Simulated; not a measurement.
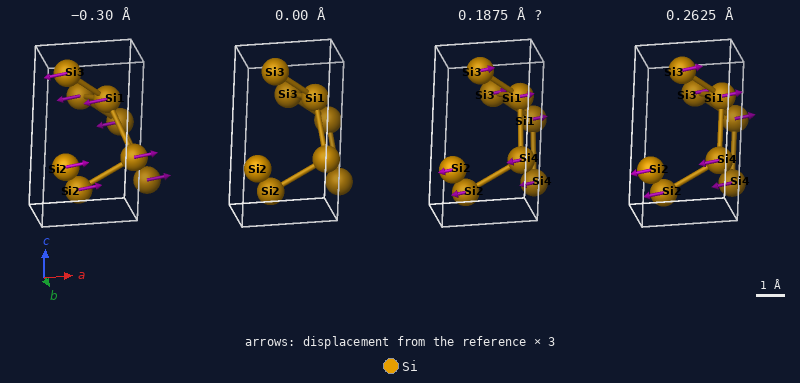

A scan of crystalline Si (Fd-3m): a normal mode of wave vector (0, 0, 1/2) of the primitive cell, folded into a doubled cell, (one arbitrary combination within a set of 2 degenerate modes) is frozen in with the cell fixed, the amplitude being the largest displacement of an atom. Style: ball-and-stick. Shown: the cell of the calculation, repeated 1 × 2 × 1 with one cell outlined, from a free direction. Purple arrows: displacements from the reference.

Level of theory: DFT PBE, scalar-relativistic, plane waves, PAW. (plane-wave cutoff 420 eV; k-point mesh 12 × 12 × 8; occupations gaussian; smearing width 0.05 eV; no spin polarisation). Energies (free energies at the smearing named) are counted from the relaxed crystal.

| largest displacement (Å) | ΔE (meV/cell) |
| --- | --- |
| −0.3000 | 255.6 |
| −0.1500 | 59.4 |
| 0.0000 | 0.0 |
| 0.0375 | 3.6 |
| 0.0750 | 14.5 |
| 0.1125 | 32.9 |
| 0.1875 | ? |
| 0.2250 | 138.3 |
| 0.2625 | 191.9 |

One row is withheld. What is its energy?

Answer. A straight line between the two neighbours gives 103.2 meV/cell. A cubic through the four nearest rows (0.0750, 0.1125, 0.2250, 0.2625) gives, with Lagrange weights, (−0.2000)(14.5) + (0.5000)(32.9) + (1.0000)(138.3) + (−0.3000)(191.9) = 94.3 meV/cell. The calculation gives 94.3 meV/cell, so the cubic is right to the digits shown and the straight line 8.9 meV/cell too high, as the curve bends upwards here.

The whole profile:

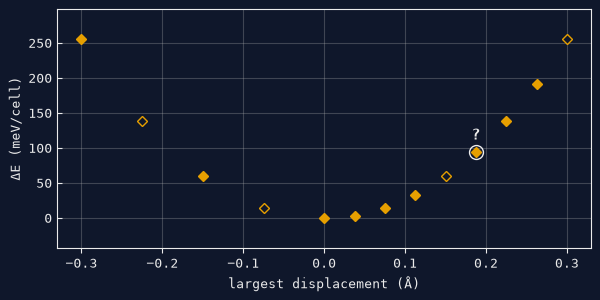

Wall times, where recorded: PBE single point (9 runs, 4 atoms), 11 to 27 s each; PBE phonon run, 1.9 min. They ran on 2 threads of Intel Xeon at 2.7 GHz. Launch command: `dft run input.yaml --threads 2 --pin off --max-ram 5120MiB --backend cpu --events-out ev --progress --plain --runs-dir out`. The times give a sense of scale, and aren't a controlled comparison. The hosts were shared, and the program was a development build.
